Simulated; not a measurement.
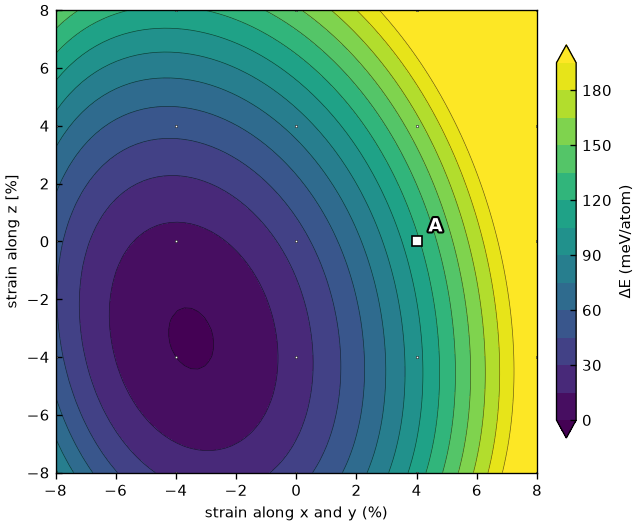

CaF2 (P4/mmm, No. 123; 3 atoms in the cell). The cell is strained homogeneously, by one strain along x and y and another along z, with fractional coordinates fixed (x along [1 0 0], z along [0 0 1] of the conventional cell). Coordinates scanned: (1) strain along x and y; (2) strain along z. Grid: 5 × 5 points. Energies: meV/atom, counted from the lowest grid point. The reference cell is the one listed in the database, not relaxed at this level. These are results of DFT LDA, scalar-relativistic, plane waves, PAW, not measurements. Settings: cutoff 420 eV, k-mesh 6×6×8 in the order of the run's cell vectors, gaussian smearing 0.05 eV, no spin polarisation.

The picture shows filled contours, dots at the grid points, one colour for all values above the top of the scale, the point A. Between grid points the surface is interpolated.

Is A at rest? If not, where is it pushed?

Answer. A, at strain along x and y = 4 %, strain along z = 0 %, is not a stationary point. The computed force is 25 meV/atom for each 1 % towards smaller values of strain along x and y and 7.6 meV/atom for each 1 % towards smaller values of strain along z.
